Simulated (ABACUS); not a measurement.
Electronic-structure run, with input and output: MnO

- system: MnO (2 atoms in the cell)
- method: Kohn-Sham DFT of a periodic cell, PBE, PseudoDojo NC SR 0.4.1 PBE standard, spin-polarised (ABACUS 3.10.1)

The structure derives from a Materials Project entry. It belongs to a series of runs on one base structure; here: bands on the converged density.

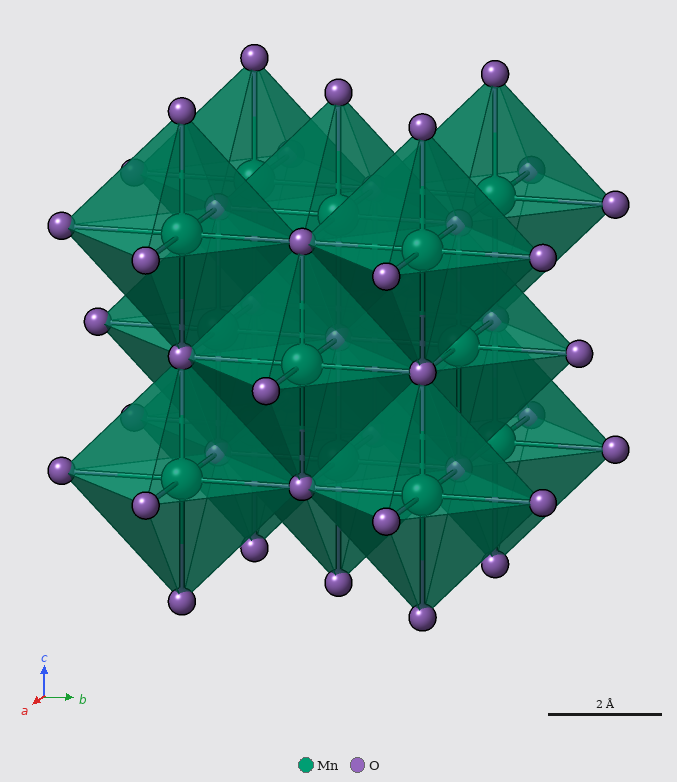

Figure 1. The input geometry (polyhedral view of the cell 4 times as large as that of the calculation, set on its symmetry axes, seen slightly off an axis; polyhedra are completed across the faces of the cell).

### Results in brief

```csv
quantity,value
outcome,converged
space group (tolerance 0.01 Å),Fm-3m (225)
electrons treated,21
Fermi energy of the self-consistent step,15.493 eV
net moment of the cell,4.58 μB
integrated absolute moment,4.58 μB
hardware,"4 threads of Intel Xeon (Granite Rapids), 16 GiB of memory available, shared host"
wall time,0.57 s (CPU time 1.8 s)
peak memory,0.4 GiB
```

### Notes

Settings noted for this run: bands on the converged density. The settings depart from the standard set-up of this series, which can bear on the numbers. Points of doubt noted for this run: home made orbitals.

### Input
```
INPUT_PARAMETERS
suffix              MnO
calculation         nscf
basis_type          lcao
pseudo_dir          ./
orbital_dir         ./
symmetry            -1
dft_functional      pbe
ecutwfc             100.0
pseudo_rcut         10
nspin               2
nbands              14
ks_solver           genelpa
smearing_method     fd
smearing_sigma      0.00367493
scf_thr             1e-07
scf_nmax            100
mixing_type         broyden
mixing_beta         0.4
init_chg            file
out_band            1
```

### File STRU
```
ATOMIC_SPECIES
Mn 54.9380 Mn.upf
O 15.9990 O.upf

NUMERICAL_ORBITAL
Mn_confined-atom_7au_2s1p1d.orb
O_confined-atom_6au_1s1p.orb

LATTICE_CONSTANT
1.8897261246

LATTICE_VECTORS
0.0000000000 2.2239077028 2.2239077028
2.2239077028 0.0000000000 2.2239077028
2.2239077028 2.2239077028 0.0000000000

ATOMIC_POSITIONS
Direct

Mn
0.0
1
0.0000000000 0.0000000000 0.0000000000 1 1 1 mag 4

O
0.0
1
0.5000000000 0.5000000000 0.5000000000 1 1 1 mag 0
```

### File KPT
```
K_POINTS
12
Line
0.00000000 0.00000000 0.00000000 10 // G
0.50000000 0.00000000 0.50000000 10 // X
0.50000000 0.25000000 0.75000000 10 // W
0.37500000 0.37500000 0.75000000 10 // K
0.00000000 0.00000000 0.00000000 10 // G
0.50000000 0.50000000 0.50000000 10 // L
0.62500000 0.25000000 0.62500000 10 // U
0.50000000 0.25000000 0.75000000 10 // W
0.50000000 0.50000000 0.50000000 10 // L
0.37500000 0.37500000 0.75000000 1 // K
0.62500000 0.25000000 0.62500000 10 // U
0.50000000 0.00000000 0.50000000 1 // X
```

Launch command:
```bash
OMP_NUM_THREADS=1 mpirun -np 4 abacus > log
```

### What the program printed
```
ABACUS v3.10.1

               Atomic-orbital Based Ab-initio Computation at UStc

 ------------------------------------------------------------------------------------

 READING GENERAL INFORMATION
                           global_out_dir = OUT.MnO/
                           global_in_card = INPUT
                               pseudo_dir = ./
                              orbital_dir = ./
                                    DSIZE = 4
                                    GSIZE = 1

 READING UNITCELL INFORMATION
                                    ntype = 2
                  lattice constant (Bohr) = 1.88973
              lattice constant (Angstrom) = 1

 READING ATOM TYPE 1
                               atom label = Mn
                      L=0, number of zeta = 2
                      L=1, number of zeta = 1
                      L=2, number of zeta = 1
             number of atom for this type = 1
               magnetization of element 1 = 4

 READING ATOM TYPE 2
                               atom label = O
                      L=0, number of zeta = 1
                      L=1, number of zeta = 1
             number of atom for this type = 1
               magnetization of element 2 = 0

                        TOTAL ATOM NUMBER = 2
DIRECT COORDINATES
    atom                   x                   y                   z     mag                  vx                  vy                  vz
taud_Mn1            0.0000000000        0.0000000000        0.0000000000  4.0000        0.0000000000        0.0000000000        0.0000000000
taud_O1            0.5000000000        0.5000000000        0.5000000000  0.0000        0.0000000000        0.0000000000        0.0000000000

                          Volume (Bohr^3) = 148.449
                             Volume (A^3) = 21.9978

 Lattice vectors: (Cartesian coordinate: in unit of a_0)
                   +0            +2.22391            +2.22391
             +2.22391                  +0            +2.22391
             +2.22391            +2.22391                  +0
 Reciprocal vectors: (Cartesian coordinate: in unit of 2 pi/a_0)
            -0.224829           +0.224829           +0.224829
            +0.224829           -0.224829           +0.224829
            +0.224829           +0.224829           -0.224829
 The esolver type has been set to : ksdft_lcao

                PAO radial cut off (Bohr) = 10

 Read in pseudopotential file is Mn.upf
                     pseudopotential type = NC
          exchange-correlation functional = PBE
                 nonlocal core correction = 1
                        valence electrons = 15
                                     lmax = 2
                           number of zeta = 4
                     number of projectors = 6
                           L of projector = 0
                           L of projector = 0
                           L of projector = 1
                           L of projector = 1
                           L of projector = 2
                           L of projector = 2
                PAO radial cut off (Bohr) = 10

 Read in pseudopotential file is O.upf
                     pseudopotential type = NC
          exchange-correlation functional = PBE
                 nonlocal core correction = 1
                        valence electrons = 6
                                     lmax = 2
                           number of zeta = 2
                     number of projectors = 5
                           L of projector = 0
                           L of projector = 0
                           L of projector = 1
                           L of projector = 1
                           L of projector = 2
     initial pseudo atomic orbital number = 14
 The readin total magnetization is 4

 SETUP THE ELECTRONS NUMBER
            electron number of element Mn = 15
      total electron number of element Mn = 15
             electron number of element O = 6
       total electron number of element O = 6
            AUTOSET number of electrons:  = 21
                           occupied bands = 11
                                   NLOCAL = 14
                                   NBANDS = 14
                                   NBANDS = 14
                                   NLOCAL = 14

%%%%%%%%%%%%%%%%%%%%%%%%%%%%%%%%%%%%%%%%%%%%%%%%%%%%%%%%%%%%%%%%%%%%%%%%%%%%%%%%%%%%%%%%%%%%%%%%%%%%%%%%%%
 Warning: the number of valence electrons in pseudopotential > 7 for Mn: [Ar] 3d5 4s2
 Pseudopotentials with additional electrons can yield (more) accurate outcomes, but may be less efficient.
 If you're confident that your chosen pseudopotential is appropriate, you can safely ignore this warning.
%%%%%%%%%%%%%%%%%%%%%%%%%%%%%%%%%%%%%%%%%%%%%%%%%%%%%%%%%%%%%%%%%%%%%%%%%%%%%%%%%%%%%%%%%%%%%%%%%%%%%%%%%%

 SETUP THE PLANE WAVE BASIS
 energy cutoff for charge/potential (unit:Ry) = 400
            fft grid for charge/potential = [ 40, 40, 40 ]
                        fft grid division = [ 5, 5, 5 ]
        big fft grid for charge/potential = [ 8, 8, 8 ]
                                     nbxx = 128
                                     nrxx = 16000

 SETUP PLANE WAVES FOR CHARGE/POTENTIAL
                    number of plane waves = 19987
                         number of sticks = 967

 PARALLEL PW FOR CHARGE/POTENTIAL
     PROC   COLUMNS(POT)             PW
        1            241           4997
        2            241           4997
        3            244           4996
        4            241           4997
 --------------- sum -------------------
        4            967          19987
                            number of |g| = 240
                                  max |g| = 36.142
                                  min |g| = 0.151645

----------- Double Check Mixing Parameters Begin ------------
mixing_type: broyden
mixing_beta: 0.4
mixing_gg0: 1
mixing_gg0_min: 0.1
mixing_beta_mag: 1.6
mixing_gg0_mag: 0
mixing_ndim: 8
----------- Double Check Mixing Parameters End ------------

 SETUP K-POINTS
                                    nspin = 2
                                   nkstot = 102
K-POINTS DIRECT COORDINATES
 KPOINTS    DIRECT_X    DIRECT_Y    DIRECT_Z  WEIGHT
       1  0.00000000  0.00000000  0.00000000  1.0000
       2  0.05000000  0.00000000  0.05000000  1.0000
       3  0.10000000  0.00000000  0.10000000  1.0000
       4  0.15000000  0.00000000  0.15000000  1.0000
       5  0.20000000  0.00000000  0.20000000  1.0000
       6  0.25000000  0.00000000  0.25000000  1.0000
       7  0.30000000  0.00000000  0.30000000  1.0000
       8  0.35000000  0.00000000  0.35000000  1.0000
       9  0.40000000  0.00000000  0.40000000  1.0000
      10  0.45000000  0.00000000  0.45000000  1.0000
      11  0.50000000  0.00000000  0.50000000  1.0000
      12  0.50000000  0.02500000  0.52500000  1.0000
      13  0.50000000  0.05000000  0.55000000  1.0000
      14  0.50000000  0.07500000  0.57500000  1.0000
      15  0.50000000  0.10000000  0.60000000  1.0000
      16  0.50000000  0.12500000  0.62500000  1.0000
      17  0.50000000  0.15000000  0.65000000  1.0000
      18  0.50000000  0.17500000  0.67500000  1.0000
      19  0.50000000  0.20000000  0.70000000  1.0000
      20  0.50000000  0.22500000  0.72500000  1.0000
      21  0.50000000  0.25000000  0.75000000  1.0000
      22  0.48750000  0.26250000  0.75000000  1.0000
      23  0.47500000  0.27500000  0.75000000  1.0000
      24  0.46250000  0.28750000  0.75000000  1.0000
      25  0.45000000  0.30000000  0.75000000  1.0000
      26  0.43750000  0.31250000  0.75000000  1.0000
      27  0.42500000  0.32500000  0.75000000  1.0000
      28  0.41250000  0.33750000  0.75000000  1.0000
      29  0.40000000  0.35000000  0.75000000  1.0000
      30  0.38750000  0.36250000  0.75000000  1.0000
[... 72 further k points ...]

           k-point number in this process = 102
       minimum distributed K point number = 102
                             nks(nspin=2) = 204
                          nkstot(nspin=2) = 204

[... K-POINTS CARTESIAN COORDINATES: 204 rows ...]

[... K-POINTS DIRECT COORDINATES: 204 rows ...]

 SETUP PLANE WAVES FOR WAVE FUNCTIONS
     energy cutoff for wavefunc (unit:Ry) = 100
              fft grid for wave functions = [ 40, 40, 40 ]
                    number of plane waves = 3143
                         number of sticks = 283

 PARALLEL PW FOR WAVE FUNCTIONS
     PROC   COLUMNS(POT)             PW
        1             71            787
        2             71            786
        3             71            786
        4             70            784
 --------------- sum -------------------
        4            283           3143

 SET NONLOCAL PSEUDOPOTENTIAL PROJECTORS
 SET NONLOCAL PSEUDOPOTENTIAL PROJECTORS
 max number of nonlocal projetors among all species is 6

 -------------------------------------------
 NONSELF-CONSISTENT
 -------------------------------------------

 SETUP SEARCHING RADIUS FOR PROGRAM TO SEARCH ADJACENT ATOMS
                  longest orb rcut (Bohr) = 7
   longest nonlocal projector rcut (Bohr) = 1.66
                     search radius (Bohr) = 17.3
              searching radius is (Bohr)) = 17.3
         searching radius unit is (Bohr)) = 1.89
                         PeriodicBoundary = 1
                        Radius(unit:lat0) = 9.17
                                   glayer = [ 5, 5, 5 ]
                             glayer_minus = [ 4, 4, 4 ]

Find the coordinate range of the input atom(unit:lat0).
                                  min_tau = [ -17.8, -17.8, -17.8 ]
                                  max_tau = [ 20, 20, 20 ]
                                BoxNumber = [ 9, 9, 9 ]

 SETUP EXTENDED REAL SPACE GRID FOR GRID INTEGRATION
                          real space grid = [ 40, 40, 40 ]
                 big cell numbers in grid = [ 8, 8, 8 ]
             meshcell numbers in big cell = [ 5, 5, 5 ]
                        extended fft grid = [ 12, 12, 12 ]
                dimension of extened grid = [ 33, 33, 33 ]
                            UnitCellTotal = 125
              Atom number in sub-FFT-grid = 2
    Local orbitals number in sub-FFT-grid = 14
                                ParaV.nnr = 4417
                                 init_chg = file
 try to read charge from file
 Read in the charge density: OUT.MnO//MnO-CHARGE-DENSITY.restart

 LCAO ALGORITHM --------------- ION=   1  ELEC=   1--------------------------------
[... levels at 204 k points of this process ...]

          total magnetism (Bohr mag/cell) = 4.57956
       absolute magnetism (Bohr mag/cell) = 4.57956
                        nelec for spin up = 12.7898
                      nelec for spin down = 8.21022

 Density error is 0.00000000000
----------------------------------------------------------
     Energy           Rydberg                 eV
----------------------------------------------------------
 E_KohnSham     -250.6680270629      -3410.5134744731
 E_KS(sigma->0) -250.6677652852      -3410.5099128057
 E_Harris       -250.6680270629      -3410.5134744731
 E_band         -15.1523644996       -206.1584953669
 E_one_elec     -105.9035225890      -1440.8913454816
 E_Hartree      66.7119540220        907.6626994128
 E_xc           -45.7679548844       -622.7049722345
 E_Ewald        -165.7079800562      -2254.5727328350
 E_entropy(-TS) -0.0005235553        -0.0071233349
 E_descf        0.0000000000         0.0000000000
 E_exx          0.0000000000         0.0000000000
 E_Fermi        1.1369539107         15.4690515496
----------------------------------------------------------

 charge density convergence is achieved
 final etot is -3410.5134745 eV
 EFERMI = 15.469051550 eV

 STATE ENERGY(eV) AND OCCUPATIONS    NSPIN == 2
SPIN UP :
 1/102 kpoint (Cartesian) = 0.0000 0.0000 0.0000 (611 pws)
       1       -65.7351     0.00980392
       2       -34.8041     0.00980392
       3       -34.8041     0.00980392
       4       -34.8041     0.00980392
       5       -5.09091     0.00980392
       6        11.6182     0.00980392
       7        11.6182     0.00980392
       8        11.6182     0.00980392
       9        12.0456     0.00980392
      10        12.0456     0.00980392
      11        12.0456     0.00980392
      12        12.2761     0.00980392
      13        12.2761     0.00980392
      14        14.1337     0.00980392

 2/102 kpoint (Cartesian) = 0.0000 0.022483 0.0000 (627 pws)
       1       -65.7348     0.00980392
       2       -34.8057     0.00980392
       3       -34.8047     0.00980392
       4       -34.8047     0.00980392
       5       -5.05439     0.00980392
       6        11.1793     0.00980392
       7        11.4420     0.00980392
       8        11.4420     0.00980392
       9        11.5904     0.00980392
      10        12.2398     0.00980392
      11        12.2398     0.00980392
      12        12.2874     0.00980392
      13        12.7952     0.00980392
      14        14.5691     0.00980392

 3/102 kpoint (Cartesian) = 0.0000 0.044966 0.0000 (629 pws)
       1       -65.7341     0.00980392
       2       -34.8105     0.00980392
       3       -34.8067     0.00980392
       4       -34.8067     0.00980392
       5       -4.94919     0.00980392
       6        10.1729     0.00980392
       7        11.1847     0.00980392
       8        11.1847     0.00980392
       9        11.5102     0.00980392
      10        12.3201     0.00980392
      11        12.5467     0.00980392
      12        12.5467     0.00980392
      13        13.0515     0.00980392
      14        15.5735     0.00107924

 4/102 kpoint (Cartesian) = 0.0000 0.067449 0.0000 (631 pws)
       1       -65.7330     0.00980392
       2       -34.8180     0.00980392
       3       -34.8096     0.00980392
       4       -34.8096     0.00980392
       5       -4.78806     0.00980392
       6        9.27392     0.00980392
       7        10.9709     0.00980392
       8        10.9709     0.00980392
       9        11.3867     0.00980392
      10        12.3712     0.00980392
      11        12.8295     0.00980392
      12        12.8295     0.00980392
      13        13.2091     0.00980392
      14        16.7056    1.78127e-13

 5/102 kpoint (Cartesian) = 0.0000 0.089932 0.0000 (623 pws)
       1       -65.7316     0.00980392
       2       -34.8274     0.00980392
       3       -34.8134     0.00980392
       4       -34.8134     0.00980392
       5       -4.59101     0.00980392
       6        8.55306     0.00980392
       7        10.8254     0.00980392
       8        10.8254     0.00980392
       9        11.2334     0.00980392
      10        12.4360     0.00980392
      11        13.0469     0.00980392
      12        13.0469     0.00980392
      13        13.3495     0.00980392
      14        17.7696    1.02184e-22

 6/102 kpoint (Cartesian) = 0.0000 0.11241 0.0000 (622 pws)
       1       -65.7301     0.00980392
       2       -34.8378     0.00980392
       3       -34.8176     0.00980392
       4       -34.8176     0.00980392
       5       -4.38284     0.00980392
       6        8.05838     0.00980392
       7        10.7563     0.00980392
       8        10.7563     0.00980392
       9        11.0664     0.00980392
      10        12.5083     0.00980392
      11        13.1757     0.00980392
      12        13.1757     0.00980392
      13        13.4759     0.00980392
      14        18.6646    1.72025e-30

[... levels at 198 further k points ...]

 --------------------------------------------
 !FINAL_ETOT_IS -3410.513474473106 eV
 --------------------------------------------

 Output bands in file: OUT.MnO/BANDS_1.dat

 Output bands in file: OUT.MnO/BANDS_2.dat
```

### Standard output
```
ABACUS v3.10.1

               Atomic-orbital Based Ab-initio Computation at UStc

%%%%%%%%%%%%%%%%%%%%%%%%%%%%%%%%%%%%%%%%%%%%%%%%%%%%%%%%%%%%%%%%%%%%%%%%%%%%%%%%%%%%%%%%%%%%%%%%%%%%%%%%%
 Warning: the number of valence electrons in pseudopotential > 7 for Mn: [Ar] 3d5 4s2
 Pseudopotentials with additional electrons can yield (more) accurate outcomes, but may be less efficient.
 If you're confident that your chosen pseudopotential is appropriate, you can safely ignore this warning.
%%%%%%%%%%%%%%%%%%%%%%%%%%%%%%%%%%%%%%%%%%%%%%%%%%%%%%%%%%%%%%%%%%%%%%%%%%%%%%%%%%%%%%%%%%%%%%%%%%%%%%%%%

 UNIFORM GRID DIM        : 40 * 40 * 40
 UNIFORM GRID DIM(BIG)   : 8 * 8 * 8
 ---------------------------------------------------------
 ---------------------------------------------------------
 SPIN    KPOINTS         PROCESSORS  THREADS     NBASE
 2       204             4           4           14
 ---------------------------------------------------------
 Use Systematically Improvable Atomic bases
 ---------------------------------------------------------
 ELEMENT ORBITALS        NBASE       NATOM       XC
 Mn      2s1p1d-7au      10          1
 O       1s1p-6au        4           1
 ---------------------------------------------------------
 Initial plane wave basis and FFT box
 ---------------------------------------------------------
 -------------------------------------------
 NONSELF-CONSISTENT :
 -------------------------------------------
 START CHARGE      : file
 ITER      TMAG       AMAG        ETOT/eV          EDIFF/eV         DRHO     TIME/s
 GE1      4.58e+00   4.58e+00  -3.41051347e+03   0.00000000e+00   0.0000e+00   0.19
```
